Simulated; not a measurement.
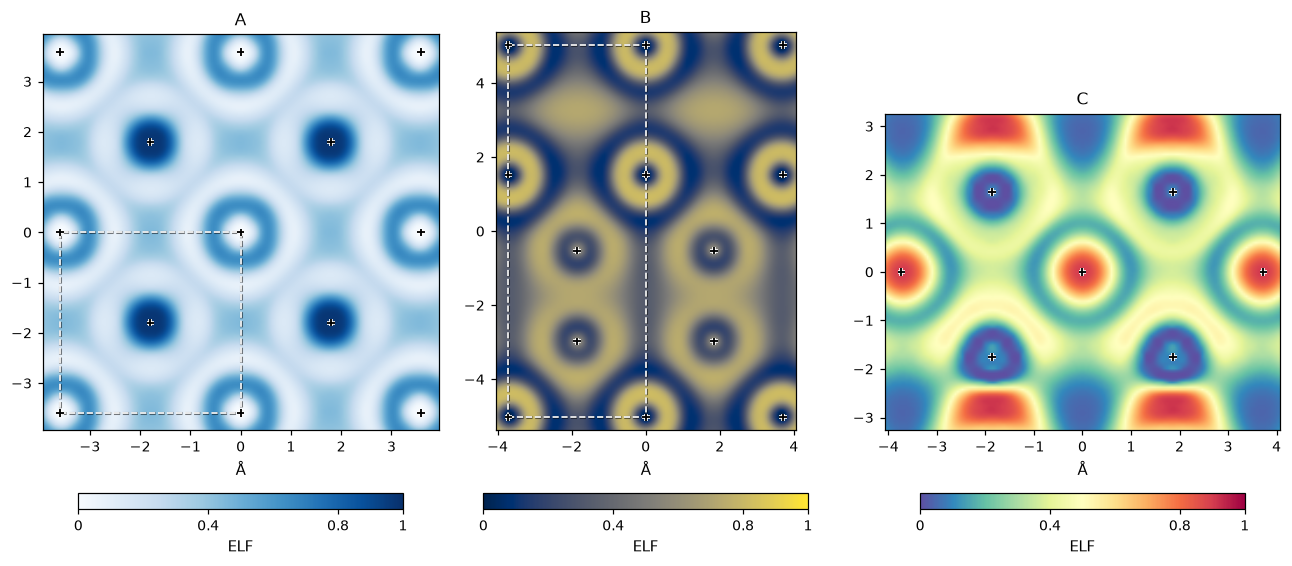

The electron localisation function of 3 systems, each on a plane through atoms (crosses mark nuclei in the plane).

Theory: DFT r2SCAN, scalar-relativistic, plane waves, PAW.

System 1: Zr3Si2, the (11̄0) plane of the conventional cell. Space group P42₁2; a cell that goes back to a database of computed crystals (as listed there, or changed since), not necessarily the ambient phase; not relaxed (largest force 0.5 eV/Å).

```
CELL_PARAMETERS angstrom
7.10844 0.00000 0.00000
0.00000 7.10844 0.00000
0.00000 0.00000 3.70513
ATOMIC_POSITIONS crystal
Zr 0.17391 0.17391 0.50000
Zr 0.82609 0.82609 0.50000
Zr 0.32609 0.67391 0.50000
Zr 0.67391 0.32609 0.50000
Zr 0.00000 0.50000 0.02429
Zr 0.50000 0.00000 0.97571
Si 0.62195 0.62195 0.00000
Si 0.37805 0.37805 0.00000
Si 0.87805 0.12195 0.00000
Si 0.12195 0.87805 0.00000
```

System 2: TiCo3, the (100) plane of the conventional cell. Space group Pm-3m; spin-polarised.

```cif
data_structure
_symmetry_space_group_name_H-M 'P 1'
_symmetry_Int_Tables_number 1
_cell_length_a 3.5872
_cell_length_b 3.5872
_cell_length_c 3.5872
_cell_angle_alpha 90.000
_cell_angle_beta 90.000
_cell_angle_gamma 90.000
_cell_volume 46.16
loop_
_atom_site_label
_atom_site_type_symbol
_atom_site_fract_x
_atom_site_fract_y
_atom_site_fract_z
_atom_site_occupancy
Ti1 Ti 0.00000 0.00000 0.00000 1
Co1 Co 0.00000 0.50000 0.50000 1
Co2 Co 0.50000 0.00000 0.50000 1
Co3 Co 0.50000 0.50000 0.00000 1
```

System 3: MnAlGe, the (010) plane of the conventional cell. Space group P4/nmm; changed on purpose from its base cell (volume × 0.91, shape and atoms relaxed); computed pressure about 14 GPa in this cell; spin-polarised.

Question: Match each panel to its system.

Answer: Panel A is system 2, TiCo3: the plane holds Ti and Co. Ti–Co (2.54 Å): the ELF is about 0.25 at the midpoint: no localised pair shows between them. Panel B is system 1, Zr3Si2: the plane holds Zr and Si. Si–Si (2.45 Å): the ELF peaks at about 0.75 between the atoms. Panel C is system 3, MnAlGe: the plane holds Mn, Al and Ge. Mn–Ge (2.49 Å): the ELF is about 0.35 at the midpoint.

Wall times: r2SCAN single point (10 atoms), 54 s on 2 threads of virtual AMD Turin (Zen 5); r2SCAN fixed-volume relaxation (6 atoms), 4 min on one thread of virtual AMD Turin (Zen 5); r2SCAN cell relaxation (4 atoms), 6.6 min on one thread of Intel Xeon Platinum 8259CL (Skylake/Cascade Lake). Launch command of the longest: `dft run input.yaml --threads 1 --pin off --max-ram 2560MiB --backend cpu --events-out ev --progress --plain --runs-dir out`. Each time covers all that its run computed. The hosts were shared with other jobs. The program was a development build.
